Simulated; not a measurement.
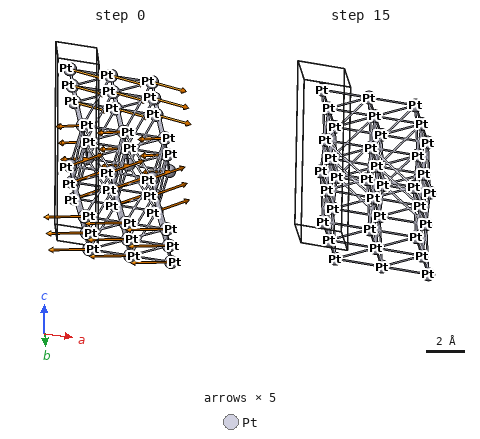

The structure of a crystal of Pt (set up in P1) before (left) and after (right) a relaxation, at one scale. The orange arrows give the displacements (the part carried along by the change of the cell is left out), 5 times their true length.

Style: ball-and-stick. Shown: the cell of the calculation, reduced to other axes, repeated 3 × 3 × 1 with one cell outlined, from a free direction. Lengths and directions refer to the drawn axes.

Case: all atoms moved at random, sigma 0.1 Å for each component, cell strained at random, sigma 0.1; relaxed back.

Computed with DFT PBEsol, scalar-relativistic, plane waves, PAW. (plane-wave cutoff 420 eV; k-point mesh 12 × 12 × 4; occupations gaussian; smearing width 0.15 eV; no spin polarisation; cell and atoms relaxed; force threshold 0.01 eV/Å; at most 80 steps)

Question: Summarise the run.

Answer: Over 12 accepted moves (15 points after the start) the energy falls by 655 meV per atom. The largest force component goes from 0.47 to under 0.0001 eV/Å. Pressure: 11.70 GPa at the start and 0.02 GPa at the end. The line search rejected the trial step at point 6 of the run, counted from 0. The SCF was repeated twice at an unchanged geometry on a basis and grid sized afresh for the cell, which shifted the energy by 1.5 meV per atom at most. A Pt atom moves most relative to the cell: 0.45 Å along [−3 1 0]. Cell: a 2.396 → 2.725 Å (+13.7 %), b 2.755 → 2.700 Å (−2.0 %), c 10.867 → 9.512 Å (−12.5 %), α 84.0° → 90.0°, β 88.7° → 89.7°, γ 65.0° → 60.3°. Volume −6.0 %. Near-neighbour distances that change, for instance: Pt–Pt 3.640 → 2.734 Å, Pt–Pt 2.850 → 3.364 Å, Pt–Pt 3.245 → 2.734 Å, Pt–Pt 3.132 → 2.734 Å. New near contacts form, among them: Pt–Pt (3.64 → 2.73 Å). Within 0.06 Å the space group is P1 at the start and I4/mmm at the end; at a tighter tolerance it can be lower.

Cost: the PBEsol cell relaxation behind this (4 atoms in its input) took 12 min of wall time on 2 threads of Arm Neoverse V1, with a peak memory of 0.77 GiB. Launch command: `dft run input.yaml --threads 2 --pin off --max-ram 5120MiB --backend cpu --events-out ev --progress --plain --runs-dir out`. The host was shared with other jobs. The program was a development build.
